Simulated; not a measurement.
# What a change does: single-point calculation on Pt

System: Pt (2 atoms in the cell).
Method of the first run: DFT PBEsol, scalar-relativistic, plane waves, PAW, no spin polarisation.

The structure derives from a Materials Project entry. Text and figures count atoms from 1; the logs count them from 0 in places.

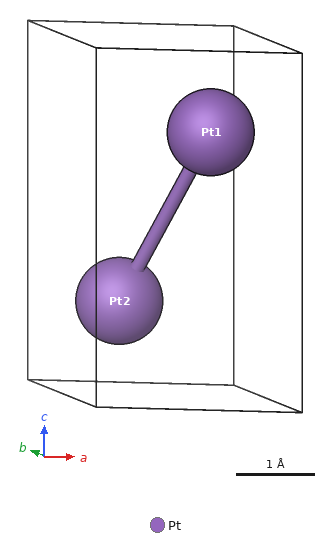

**Figure 1.** The structure as given in the input (ball-and-stick view of the cell of the calculation, seen slightly off an axis; atoms are numbered from 1 in the order of the input). Near neighbours in the crystal (not all of them lie inside the picture): Pt has 12 Pt at 2.73 to 2.83 Å.

**The input, the first run**
```yaml
crystal:
  lattice:
    - [2.7251696197, 0.0, 0.0]
    - [-1.3625848098, 2.3600661203, 0.0]
    - [0.0, 0.0, 4.7068056347]
  atoms:
    - { symbol: Pt, position: [0.6666666667, 0.3333333333, 0.75] }
    - { symbol: Pt, position: [0.3333333333, 0.6666666667, 0.25] }
basis:
  ecutwfc: 420
kpoints:
  mp_grid: { grid: [24, 24, 14] }
hamiltonian:
  xc: pbesol
scf:
  occupations: { method: gaussian, width: 0.15 }
output:
  forces: true
  stress: true
  eigenvalues: true
  write_density: true
  write_potential: true
  elf: true
  volumetric_format: npy
```

Launched with:
```bash
dft run input.yaml --threads 1 --pin off --max-ram 2560MiB --backend cpu --events-out ev --progress --plain --runs-dir out
```

Hardware: 1 thread of Arm Neoverse N1, 24 GiB of memory available, shared host.

**Output, shortened to warnings, some set-up lines, iterations and results (the first run)**
```
Basis set: ecut = 420 eV, 597 PW (Γ), exchange–correlation on 40×40×64 points (8 copies of the dense FFT grid, shifted against one another)
Symmetry: 24 space group operations
k-points: 488 of 8064
Initial density: superposition of atomic densities (neutral atoms: chi_scale 0, normalization atom), corrected by the library's trained network
[...]
SCF iter   1: F=—  HF=-24767.535876 eV  |F-HF|=—  |Δ(HF+E_count)|=         —  Δρ=9.40e-3  dr2=1.67e-2  ethr=1.77e-3  ⟨swp⟩=4.9  Hψ=41150  notcnv=0
SCF iter   2: F=—  HF=-24767.534232 eV  |F-HF|=—  |Δ(HF+E_count)|=   1.64e-3  Δρ=4.69e-3  dr2=4.30e-3  ethr=4.65e-5  ⟨swp⟩=2.3  Hψ=17820  notcnv=0
SCF iter   3: F=—  HF=-24767.533311 eV  |F-HF|=—  |Δ(HF+E_count)|=   9.21e-4  Δρ=6.70e-4  dr2=7.55e-5  ethr=1.19e-5  ⟨swp⟩=2.0  Hψ=15223  notcnv=0
SCF iter   4: F=—  HF=-24767.533302 eV  |F-HF|=—  |Δ(HF+E_count)|=   8.63e-6  Δρ=1.08e-4  dr2=3.03e-6  ethr=2.10e-7  ⟨swp⟩=1.6  Hψ=13518  notcnv=0
SCF iter   5: F=—  HF=-24767.533302 eV  |F-HF|=—  |Δ(HF+E_count)|=   6.84e-8  Δρ=2.98e-5  dr2=1.66e-7  ethr=8.41e-9  ⟨swp⟩=2.0  Hψ=17985  notcnv=0
SCF iter   6: F=-24767.533302 eV  HF=-24767.533302 eV  |F-HF|=3.58e-9  |Δ(HF+E_count)|=   3.27e-8  Δρ=6.74e-6  dr2=1.05e-8  ethr=2.78e-10  ⟨swp⟩=7.1  Hψ=61865  notcnv=0
SCF 1 converged in 6 iterations: F = -24767.533302 eV  dr2 = 1.05e-8
SCF converged after 6 iterations
Free energy (F): -24767.533302 eV
Harris-Foulkes:  -24767.533302 eV  (|F-HF|=3.58e-9)
Internal energy: -24767.492404 eV  (E = F + TS)
E sigma→0 (E₀):  -24767.512853 eV
Entropy (-TS):   -0.040899 eV (-20.449 meV/atom)
Fermi energy:    23.088328 eV
--- Per-component energies (eV) ---
  E_band       = -266.882803
  E_kinetic    = 1276.098913
  E_local      = -2941.614831  (includes V_loc(G=0)·N_el)
  E_nonlocal   = 406.020396
  E_hartree    = 1089.822506
  E_xc         = -520.833219
  E_vxc        = -605.024786  (∫ρ·V_xc dr)
  E_paw        = -18632.686732  (= ΣΔE_a)
  E_vpaw       = -582.002902  (= ΣTr[D̂ρ^β])
  E_aug_tail   = 0.000378  (compensation charges beyond the density's cutoff)
  E_ewald      = -5444.873777
  E_core_change = 0.573962  (= ΣΔE_core)
  E_smearing   = -0.040899  (= −TS)
  E_closure    = -0.000000  (closes the sum)
  Σ components = -24767.533302   (vs F -24767.533302, Δ=0.00e0)
--- Forces (eV/Å), atoms counted from 1 ---
  atom   1  Pt     0.00000000    -0.00000000    -0.00000000
  atom   2  Pt     0.00000000     0.00000000     0.00000000
  max |Σ_I F_I| component: 7.40e-17 eV/Å
--- Stress (GPa, compression-positive) ---
        0.425176      -0.000000      -0.000000
       -0.000000       0.425176      -0.000000
       -0.000000      -0.000000      -0.472861
  P = ⅓ Tr σ = 0.1258 GPa (1.258 kbar)
```

For the second run the input was changed thus:
```diff
-  xc: pbesol
+  xc: r2scan
+  mixing: { algorithm: msr1, beta: 0.05 }
-  write_density: true
-  write_potential: true
-  elf: true
-  volumetric_format: npy
```

Predict how the results change.

The total energies belong to different methods, so their difference says nothing on which is more stable or more accurate. The pressure goes from 0.13 to 4.88 GPa. The functional changes from PBEsol to r2SCAN. The SCF takes 9 iterations against 6. On the same kind of shared host the second run took about 1.7 times as long.

**Output, shortened to warnings, some set-up lines, iterations and results (the second run)**
```
Warning: basis.ecutwfc = 420 eV is below the records' recommended 500 eV, and the density's cutoff is lower with it unless basis.ecutrho_ratio is high enough to keep the records' density cutoff: compare with a run at a higher cutoff
Basis set: ecut = 420 eV, 597 PW (Γ), exchange–correlation on 80×80×128 points (64 copies of the dense FFT grid, shifted against one another)
Symmetry: 24 space group operations
k-points: 488 of 8064
Initial density: superposition of atomic densities (neutral atoms: chi_scale 0, normalization atom), corrected by the library's trained network
[...]
SCF iter   1: F=—  HF=-25073.447353 eV  |F-HF|=—  |Δ(HF+E_count)|=         —  Δρ=1.51e-2  dr2=4.59e-2  dr2_τ=2.50e-2  ethr=1.77e-3  ⟨swp⟩=5.0  Hψ=42996  notcnv=0
SCF iter   2: F=—  HF=-25073.461495 eV  |F-HF|=—  |Δ(HF+E_count)|=   1.41e-2  Δρ=1.42e-2  dr2=3.96e-2  dr2_τ=2.03e-3  ethr=1.28e-4  ⟨swp⟩=1.5  Hψ=15307  notcnv=0
SCF iter   3: F=—  HF=-25073.453898 eV  |F-HF|=—  |Δ(HF+E_count)|=   7.60e-3  Δρ=5.05e-3  dr2=5.44e-3  dr2_τ=1.25e-3  ethr=1.10e-4  ⟨swp⟩=2.5  Hψ=15394  notcnv=0
SCF iter   4: F=—  HF=-25073.454794 eV  |F-HF|=—  |Δ(HF+E_count)|=   8.95e-4  Δρ=2.34e-3  dr2=4.85e-4  dr2_τ=8.47e-5  ethr=1.51e-5  ⟨swp⟩=2.0  Hψ=15565  notcnv=0
SCF iter   5: F=—  HF=-25073.455677 eV  |F-HF|=—  |Δ(HF+E_count)|=   8.83e-4  Δρ=3.98e-4  dr2=3.94e-5  dr2_τ=3.74e-6  ethr=1.35e-6  ⟨swp⟩=2.0  Hψ=15728  notcnv=0
SCF iter   6: F=—  HF=-25073.455689 eV  |F-HF|=—  |Δ(HF+E_count)|=   1.26e-5  Δρ=3.02e-4  dr2=1.96e-5  dr2_τ=8.44e-7  ethr=1.10e-7  ⟨swp⟩=2.1  Hψ=13836  notcnv=0
SCF iter   7: F=—  HF=-25073.455722 eV  |F-HF|=—  |Δ(HF+E_count)|=   3.21e-5  Δρ=1.41e-4  dr2=2.71e-6  dr2_τ=2.23e-7  ethr=5.45e-8  ⟨swp⟩=2.0  Hψ=14696  notcnv=0
SCF iter   8: F=—  HF=-25073.455727 eV  |F-HF|=—  |Δ(HF+E_count)|=   5.05e-6  Δρ=3.96e-5  dr2=1.32e-7  dr2_τ=3.58e-8  ethr=7.54e-9  ⟨swp⟩=2.0  Hψ=15648  notcnv=0
SCF iter   9: F=-25073.455727 eV  HF=-25073.455727 eV  |F-HF|=4.97e-8  |Δ(HF+E_count)|=   2.60e-7  Δρ=1.52e-5  dr2=2.26e-8  dr2_τ=3.39e-9  ethr=2.78e-10  ⟨swp⟩=4.9  Hψ=41364  …
SCF 1 converged in 9 iterations: F = -25073.455727 eV  dr2 = 2.26e-8
SCF converged after 9 iterations
Free energy (F): -25073.455727 eV
Harris-Foulkes:  -25073.455727 eV  (|F-HF|=4.97e-8)
Internal energy: -25073.419596 eV  (E = F + TS)
E sigma→0 (E₀):  -25073.437662 eV
Entropy (-TS):   -0.036130 eV (-18.065 meV/atom)
Fermi energy:    22.989039 eV
--- Per-component energies (eV) ---
  E_band       = -297.230671
  E_kinetic    = 1277.034157
  E_local      = -2947.107058  (includes V_loc(G=0)·N_el)
  E_nonlocal   = 404.330140
  E_hartree    = 1098.408212
  E_xc         = -500.774034
  E_vxc        = -675.829904  (∫ρ·V_xc dr)
  E_paw        = -18959.974644  (= ΣΔE_a)
  E_vpaw       = -595.620605  (= ΣTr[D̂ρ^β])
  E_aug_tail   = 0.000397  (compensation charges beyond the density's cutoff)
  E_vtau       = 43.148690  (kinetic-family band-sum trace: ∫τ·v_τ [+ j·A + Jᵃ·Aᵃ] dr)
  E_ewald      = -5444.873777
  E_core_change = -0.462989  (= ΣΔE_core)
  E_smearing   = -0.036130  (= −TS)
  E_closure    = 0.000000  (closes the sum)
  Σ components = -25073.455727   (vs F -25073.455727, Δ=0.00e0)
--- Forces (eV/Å), atoms counted from 1 ---
  atom   1  Pt     0.00000000    -0.00000000    -0.00000000
  atom   2  Pt    -0.00000000     0.00000000     0.00000000
  max |Σ_I F_I| component: 9.25e-18 eV/Å
--- Stress (GPa, compression-positive) ---
        4.657789       0.000000      -0.000000
        0.000000       4.657789      -0.000000
       -0.000000      -0.000000       5.338168
  P = ⅓ Tr σ = 4.8846 GPa (48.846 kbar)
```

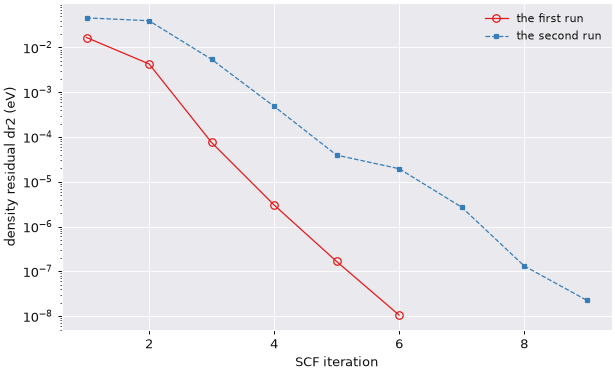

**Figure 2.** Convergence of the two runs: density residual dr2 against the SCF iteration. The first run takes 6 iterations in all, and the second run takes 9.

**The two runs side by side**

| quantity | the first run | the second run |
| --- | --- | --- |
| outcome | converged | converged |
| free energy per atom (eV) | −12383.7667 | −12536.7279 |
| energy per atom, smearing taken to zero (eV) | −12383.7564 | −12536.7188 |
| gap on the mesh (eV) | 0.00 | 0.00 |
| pressure (GPa) | 0.13 | 4.88 |
| largest force (eV/Å) | 0.000 | 0.000 |
| SCF iterations | 6 | 9 |
| irreducible k-points | 488 | 488 |
| plane waves at Γ | 597 | 597 |
| wall time (shared host) | 27 s | 45 s |

For both runs: Spin–orbit coupling is left out, which matters for Pt. For the second run: These settings are looser than, or depart from, a standard set-up, so the numbers are not reference values for this system. Warnings: the cutoff is below the recommended one.
